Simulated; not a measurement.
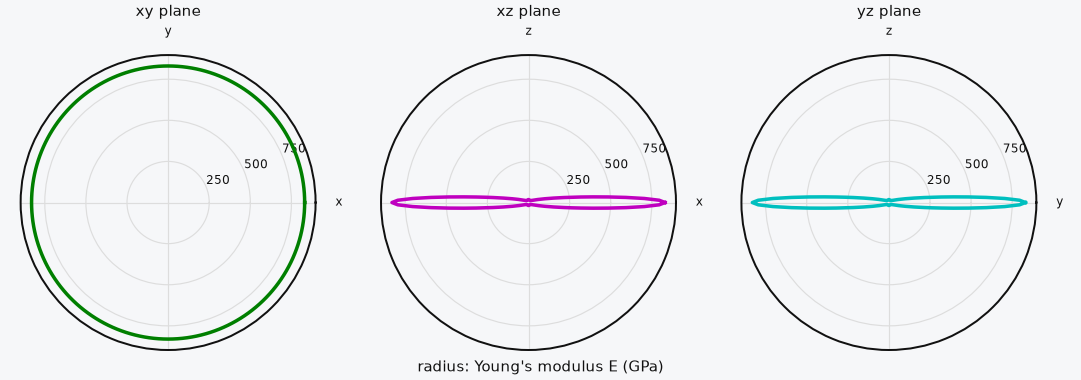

The figure shows the Young's modulus as a function of direction in the xy, xz and yz planes.

Calculation: plane-wave DFT, no spin polarisation; elastic constants in Voigt order on the axes of the given cell. Level: LDA.

For which of these solids was it computed?
A. GaP, P6_3mc (No. 186), 20.2 Å³/atom
B. Se, P3_121 (No. 152), 27.3 Å³/atom
C. BN, P6_3/mmc (No. 194), 9.0 Å³/atom

C, BN: E along x, y, z: 830, 830, 18 GPa. The others give: Se, E along x, y, z: 4.77, 4.77, 49.3 GPa; GaP, E along x, y, z: 141, 141, 175 GPa.

Cost: 3 timed runs behind this (LDA elastic-constant) needed 19 s to 2.4 min of wall time each, on 2 threads of AMD EPYC (Zen 3) or Intel Xeon at 2.5 GHz (Skylake/Cascade Lake). Shared hosts; development build.
